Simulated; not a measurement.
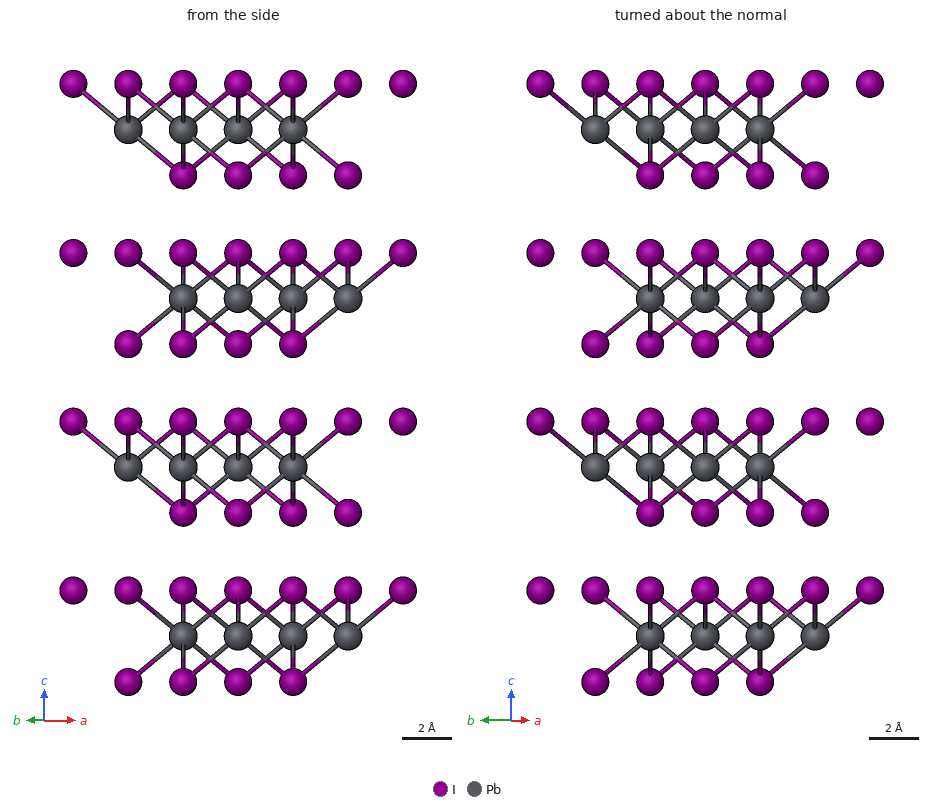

A ball-and-stick picture of a periodic slab, seen from the side and turned about the normal. The surface normal points up in side views; the vacuum is left out. 2×2 cells are drawn in the plane, with atoms at the edges repeated.

The cell holds 4 Pb, 8 I. The slab was cut from bulk PbI2 (P6_3mc).

Q: Which atoms form the outer planes?

A: The top face ends in I, the bottom face in I. The two faces are alike.

Q: What is its extent along the surface normal?

A: About 25 Å from the lowest to the highest atom.

Q: What layers make up the slab, from top to bottom?

A: Twelve planes: I / Pb / I / I / Pb / I / I / Pb / I / I / Pb / I.

Q: Which (hkl) is this?

A: (0 0 1).

Electronic-structure method: DFT PBE+D3(BJ), scalar-relativistic, plane waves, PAW. Parameters: a kinetic-energy cutoff of 420 eV, a 6×6×1 k-point mesh, Gaussian smearing of 0.05 eV, no spin polarisation.

Q: How do the band edges align with the vacuum level on the upper side?

A: The valence edge lies 6.13 eV below it (ionisation potential) and the conduction edge 3.84 eV (electron affinity). These are Kohn-Sham band edges, only estimates of the true removal and addition energies, and on cut faces they can belong to dangling-bond states in place of the bulk bands.

The structure comes from a structure based on an entry of the Crystallography Open Database, from which, or from its relaxed cell, a slab was cut. The atoms were relaxed in a fixed cell with DFT PBE+D3(BJ), scalar-relativistic, plane waves, PAW.

Run time: the PBE+D3(BJ) relaxation behind this (12 atoms in its input) needed 35 s (wall time) on 4 threads of Intel Xeon at 2.6 GHz (Ice Lake), with a peak memory of 2 GiB. Launch command: `dft run input.yaml --threads 4 --pin off --max-ram 10240MiB --backend cpu --events-out ev --progress --plain --runs-dir out`. The host was shared, and the program was a development build.
